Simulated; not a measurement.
**Two runs on GaP**

System: GaP (C2/m, 4 atoms in the cell).
Method of run 1: DFT LDA, scalar-relativistic, plane waves, PAW, PAW set soft_1, no spin polarisation.

The structure derives from a Materials Project entry. Text and figures count atoms from 1; the logs count them from 0 in places.

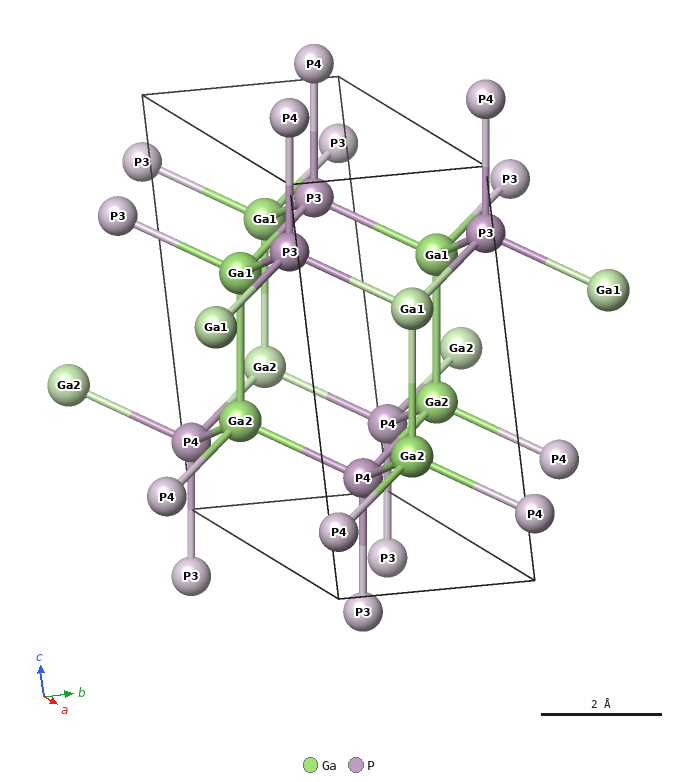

**Figure 1.** The structure (ball-and-stick view of the cell 2 times as large as that of the calculation, set on its symmetry axes, seen slightly off an axis; neighbours outside the cell are drawn fainter; atoms are numbered from 1 in the order of the input). Near neighbours in the crystal (not all of them lie inside the picture): Ga has 1 Ga at 2.54 Å and 3 P at 2.27 to 2.41 Å; P has 3 Ga at 2.27 to 2.41 Å and 1 P at 2.30 Å.

### Input file, run 1
```yaml
crystal:
  lattice:
    - [1.761232298, 1.1191571062, 6.615515587]
    - [-1.761232298, 1.1191571062, 6.615515587]
    - [0.0, -2.2383142124, 6.615515587]
  atoms:
    - { symbol: Ga, position: [0.4359784395, 0.4359784395, 0.4359784395] }
    - { symbol: Ga, position: [0.5640215605, 0.5640215605, 0.5640215605] }
    - { symbol: P, position: [0.0580350955, 0.0580350955, 0.0580350955] }
    - { symbol: P, position: [0.9419649045, 0.9419649045, 0.9419649045] }
basis:
  ecutwfc: 420
kpoints:
  mp_grid: { grid: [9, 9, 9] }
hamiltonian:
  xc: lda
  pseudopotentials: { kind: paw, paw: { folder: soft_1 } }
scf:
  occupations: { method: gaussian, width: 0.05 }
output:
  forces: true
  stress: true
  eigenvalues: true
```

Launched with:
```bash
dft run input.yaml --threads 1 --pin off --max-ram 2048MiB --backend cpu --events-out ev --progress --plain --runs-dir out
```

Hardware: 1 thread of Intel Xeon @ 2.50GHz (Skylake/Cascade Lake), 32 GiB of memory available, shared host.

### Output, shortened to warnings, some set-up lines, iterations and results (run 1)
```
Warning: [file] the record states the generating functional pbe (its physics header spells it `PBE`), which answers neither for hamiltonian.xc's functional nor for the lda family's — results may be inconsistent (PPs are generated against a specific XC)
Warning: [file] the record states the generating functional pbe (its physics header spells it `PBE`), which answers neither for hamiltonian.xc's functional nor for the lda family's — results may be inconsistent (PPs are generated against a specific XC)
Basis set: ecut = 420 eV, 1549 PW (Γ), FFT grids on a1−a2, a1−a3, a1
Symmetry: 4 space group operations
k-points: 205 of 729
Initial density: superposition of atomic densities (chi_scale 0.1, normalization cell, long waves kept (reshape's long-wave potential 0.12 eV rms))
[...]
SCF iter   1: F=—  HF=-8867.143483 eV  |F-HF|=—  |Δ(HF+E_count)|=         —  Δρ=4.51e-2  dr2=1.68e0  ethr=3.10e-3  ⟨swp⟩=7.1  Hψ=24449  notcnv=0
SCF iter   2: F=—  HF=-8866.804205 eV  |F-HF|=—  |Δ(HF+E_count)|=   3.39e-1  Δρ=2.53e-2  dr2=4.55e-1  ethr=3.10e-3  ⟨swp⟩=2.1  Hψ=7029  notcnv=0
SCF iter   3: F=—  HF=-8866.674199 eV  |F-HF|=—  |Δ(HF+E_count)|=   1.30e-1  Δρ=2.90e-3  dr2=8.75e-3  ethr=1.26e-3  ⟨swp⟩=2.6  Hψ=6655  notcnv=0
SCF iter   4: F=—  HF=-8866.672876 eV  |F-HF|=—  |Δ(HF+E_count)|=   1.32e-3  Δρ=1.58e-3  dr2=2.22e-3  ethr=2.43e-5  ⟨swp⟩=2.1  Hψ=8965  notcnv=0  defer=1
SCF iter   5: F=—  HF=-8866.671420 eV  |F-HF|=—  |Δ(HF+E_count)|=   1.46e-3  Δρ=8.73e-4  dr2=4.42e-4  ethr=6.16e-6  ⟨swp⟩=2.0  Hψ=8667  notcnv=0
SCF iter   6: F=—  HF=-8866.671454 eV  |F-HF|=—  |Δ(HF+E_count)|=   3.32e-5  Δρ=2.06e-4  dr2=2.38e-5  ethr=1.23e-6  ⟨swp⟩=2.7  Hψ=7943  notcnv=0
SCF iter   7: F=—  HF=-8866.671461 eV  |F-HF|=—  |Δ(HF+E_count)|=   7.33e-6  Δρ=2.93e-5  dr2=6.69e-7  ethr=6.62e-8  ⟨swp⟩=2.0  Hψ=5230  notcnv=0
SCF iter   8: F=-8866.671462 eV  HF=-8866.671462 eV  |F-HF|=1.44e-8  |Δ(HF+E_count)|=   5.58e-7  Δρ=8.60e-6  dr2=5.19e-8  ethr=2.78e-10  ⟨swp⟩=8.0  Hψ=23194  notcnv=0
SCF 1 converged in 8 iterations: F = -8866.671462 eV  dr2 = 5.19e-8
SCF converged after 8 iterations
Free energy (F): -8866.671462 eV
Harris-Foulkes:  -8866.671462 eV  (|F-HF|=1.44e-8)
Internal energy: -8866.671287 eV  (E = F + TS)
E sigma→0 (E₀):  -8866.671374 eV
Entropy (-TS):   -0.000175 eV (-0.044 meV/atom)
Fermi energy:    7.975484 eV
--- Per-component energies (eV) ---
  E_band       = -113.546648
  E_kinetic    = 364.982350
  E_local      = -3398.063749  (includes V_loc(G=0)·N_el)
  E_nonlocal   = -116.095770
  E_hartree    = 2053.484519
  E_xc         = -272.319683
  E_vxc        = -237.655740  (∫ρ·V_xc dr)
  E_paw        = -4887.838846  (= ΣΔE_a)
  E_vpaw       = -833.675560  (= ΣTr[D̂ρ^β])
  E_aug_tail   = -0.000409  (compensation charges beyond the density's cutoff)
  E_ewald      = -2614.511365
  E_core_change = 3.691666  (= ΣΔE_core)
  E_smearing   = -0.000175  (= −TS)
  E_closure    = 0.000000  (closes the sum)
  Σ components = -8866.671462   (vs F -8866.671462, Δ=0.00e0)
--- Forces (eV/Å), atoms counted from 1 ---
  atom   1  Ga    -0.00000000    -0.64064763     0.50406771
  atom   2  Ga     0.00000000     0.64064763    -0.50406771
  atom   3  P     -0.00000000     0.72101032    -0.82005623
  atom   4  P      0.00000000    -0.72101032     0.82005623
  max |Σ_I F_I| component: 2.22e-16 eV/Å
--- Stress (GPa, compression-positive) ---
       14.123706      -0.000000      -0.000000
       -0.000000      -1.380597      -2.393975
       -0.000000      -2.393976      -9.099586
  P = ⅓ Tr σ = 1.2145 GPa (12.145 kbar)
```

For run 2 the input was changed thus:
```diff
-basis:
-  ecutwfc: 420
+  dispersion: d3bj
```

Predict how the results change.

The total energies belong to different models, so their difference says nothing on which is more stable or more accurate. The pressure goes from 1.21 to −1.64 GPa. The number of SCF iterations is the same.

### Output, shortened to warnings, some set-up lines, iterations and results (run 2)
```
Warning: [file] the record states the generating functional pbe (its physics header spells it `PBE`), which answers neither for hamiltonian.xc's functional nor for the lda family's — results may be inconsistent (PPs are generated against a specific XC)
Warning: [file] the record states the generating functional pbe (its physics header spells it `PBE`), which answers neither for hamiltonian.xc's functional nor for the lda family's — results may be inconsistent (PPs are generated against a specific XC)
Warning: the engine holds no damping parameters fitted to this dispersion correction and functional, so the run takes those fitted to pbe (hamiltonian.dispersion, under Limitations)
Basis set: ecut = 420 eV, 1549 PW (Γ), FFT grids on a1−a2, a1−a3, a1
Symmetry: 4 space group operations
k-points: 205 of 729
Initial density: superposition of atomic densities (chi_scale 0.1, normalization cell, long waves kept (reshape's long-wave potential 0.12 eV rms))
[...]
SCF iter   1: F=—  HF=-8868.458792 eV  |F-HF|=—  |Δ(HF+E_count)|=         —  Δρ=4.51e-2  dr2=1.68e0  ethr=3.10e-3  ⟨swp⟩=7.1  Hψ=24449  notcnv=0
SCF iter   2: F=—  HF=-8868.119514 eV  |F-HF|=—  |Δ(HF+E_count)|=   3.39e-1  Δρ=2.53e-2  dr2=4.55e-1  ethr=3.10e-3  ⟨swp⟩=2.1  Hψ=7029  notcnv=0
SCF iter   3: F=—  HF=-8867.989509 eV  |F-HF|=—  |Δ(HF+E_count)|=   1.30e-1  Δρ=2.90e-3  dr2=8.75e-3  ethr=1.26e-3  ⟨swp⟩=2.6  Hψ=6655  notcnv=0
SCF iter   4: F=—  HF=-8867.988186 eV  |F-HF|=—  |Δ(HF+E_count)|=   1.32e-3  Δρ=1.58e-3  dr2=2.22e-3  ethr=2.43e-5  ⟨swp⟩=2.1  Hψ=8965  notcnv=0  defer=1
SCF iter   5: F=—  HF=-8867.986730 eV  |F-HF|=—  |Δ(HF+E_count)|=   1.46e-3  Δρ=8.73e-4  dr2=4.42e-4  ethr=6.16e-6  ⟨swp⟩=2.0  Hψ=8667  notcnv=0
SCF iter   6: F=—  HF=-8867.986763 eV  |F-HF|=—  |Δ(HF+E_count)|=   3.32e-5  Δρ=2.06e-4  dr2=2.38e-5  ethr=1.23e-6  ⟨swp⟩=2.7  Hψ=7943  notcnv=0
SCF iter   7: F=—  HF=-8867.986771 eV  |F-HF|=—  |Δ(HF+E_count)|=   7.33e-6  Δρ=2.93e-5  dr2=6.69e-7  ethr=6.62e-8  ⟨swp⟩=2.0  Hψ=5230  notcnv=0
SCF iter   8: F=-8867.986771 eV  HF=-8867.986771 eV  |F-HF|=1.44e-8  |Δ(HF+E_count)|=   5.58e-7  Δρ=8.60e-6  dr2=5.19e-8  ethr=2.78e-10  ⟨swp⟩=8.0  Hψ=23194  notcnv=0
SCF 1 converged in 8 iterations: F = -8867.986771 eV  dr2 = 5.19e-8
SCF converged after 8 iterations
Free energy (F): -8867.986771 eV
Harris-Foulkes:  -8867.986771 eV  (|F-HF|=1.44e-8)
Internal energy: -8867.986597 eV  (E = F + TS)
E sigma→0 (E₀):  -8867.986684 eV
Entropy (-TS):   -0.000175 eV (-0.044 meV/atom)
Fermi energy:    7.975484 eV
--- Per-component energies (eV) ---
  E_band       = -113.546648
  E_kinetic    = 364.982350
  E_local      = -3398.063749  (includes V_loc(G=0)·N_el)
  E_nonlocal   = -116.095770
  E_hartree    = 2053.484519
  E_xc         = -272.319683
  E_vxc        = -237.655740  (∫ρ·V_xc dr)
  E_paw        = -4887.838846  (= ΣΔE_a)
  E_vpaw       = -833.675560  (= ΣTr[D̂ρ^β])
  E_aug_tail   = -0.000409  (compensation charges beyond the density's cutoff)
  E_ewald      = -2614.511365
  E_disp       = -1.315310  (pairwise vdW)
  E_core_change = 3.691666  (= ΣΔE_core)
  E_smearing   = -0.000175  (= −TS)
  E_closure    = 0.000000  (closes the sum)
  Σ components = -8867.986771   (vs F -8867.986771, Δ=0.00e0)
--- Forces (eV/Å), atoms counted from 1 ---
  atom   1  Ga    -0.00000000    -0.64092806     0.50036145
  atom   2  Ga     0.00000000     0.64092806    -0.50036145
  atom   3  P     -0.00000000     0.72110267    -0.83102917
  atom   4  P      0.00000000    -0.72110267     0.83102917
  max |Σ_I F_I| component: 1.11e-16 eV/Å
--- Stress (GPa, compression-positive) ---
       11.295194      -0.000000      -0.000000
       -0.000000      -4.264671      -2.413237
       -0.000000      -2.413237     -11.960716
  P = ⅓ Tr σ = -1.6434 GPa (-16.434 kbar)
```

### The two runs side by side

| quantity | run 1 | run 2 |
| --- | --- | --- |
| outcome | converged | converged |
| free energy per atom (eV) | −2216.6679 | −2216.9967 |
| gap on the mesh (eV) | 0.03 | 0.03 |
| pressure (GPa) | 1.21 | −1.64 |
| largest force (eV/Å) | 1.092 | 1.100 |
| SCF iterations | 8 | 8 |
| irreducible k-points | 205 | 205 |
| plane waves at Γ | 1549 | 1549 |
| wall time (shared host) | 18 s | 18 s |

For run 1: Warnings: the PAW datasets were made with another functional. For run 2: Warnings: the PAW datasets were made with another functional; the dispersion correction has no parameters fitted for this combination and takes those fitted for PBE.
